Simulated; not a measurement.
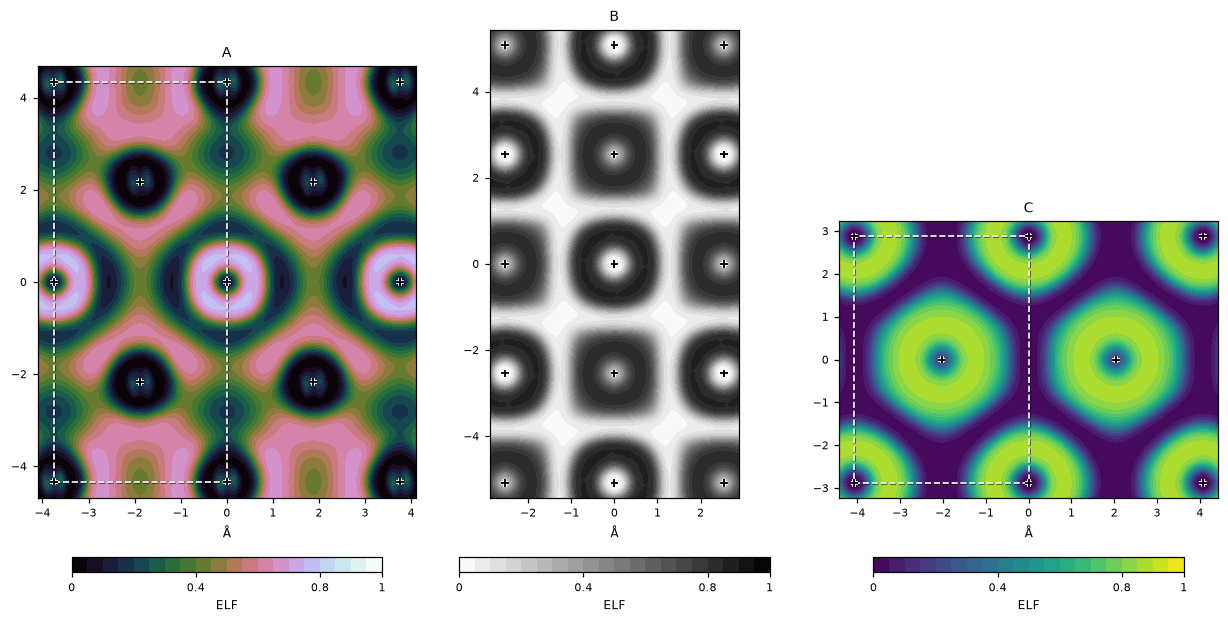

The electron localisation function of 3 systems, each on a plane through atoms (crosses mark nuclei in the plane).

Method: DFT PBE, scalar-relativistic, plane waves, PAW.

System 1: SrO, the (100) plane of the conventional cell. Space group Fm-3m; changed on purpose from its base cell (strained, and its atoms moved where the space group lets them); computed pressure about 7 GPa in this cell.

System 2: RbCl, the (11̄0) plane of the conventional cell. Space group Pm-3m; a structure from a database of computed crystals, not necessarily the ambient phase; changed on purpose from its base cell (strained and moved within a subgroup).

```
CELL_PARAMETERS angstrom
4.06893 0.00000 0.00000
0.00000 4.06893 0.00000
0.00000 0.00000 4.06893
ATOMIC_POSITIONS crystal
Rb 0.00000 0.00000 0.00000
Cl 0.50000 0.50000 0.50000
```

System 3: NbAl3, the (100) plane of the conventional cell. Space group I4/mmm; a structure from a database of computed crystals, not necessarily the ambient phase; changed on purpose from its base cell (strained, and its atoms moved where the space group lets them); computed pressure about 7 GPa in this cell.

Match each panel to its system.

Panel A is system 3, NbAl3: the plane holds Al and Nb. Al–Al (2.87 Å): the ELF is about 0.55 at the midpoint. Panel B is system 1, SrO: the plane holds Sr and O. Sr–O (2.54 Å): the ELF is about 0.10 at the midpoint; an ionic contact with no shared pair. Panel C is system 2, RbCl: the plane holds Rb and Cl. Rb–Cl (3.52 Å): the ELF is about 0.05 at the midpoint: a largely ionic contact.

Timing: 3 timed runs behind this (PBE single point; inputs of 2 to 4 atoms) took 0.99 to 25 s of wall time each, on one thread (processor not recorded). Launch command: `dft run input.yaml --threads 1 --pin off --max-ram 1331MiB --backend cpu --events-out ev --progress --plain --runs-dir out`. The program was a development build.
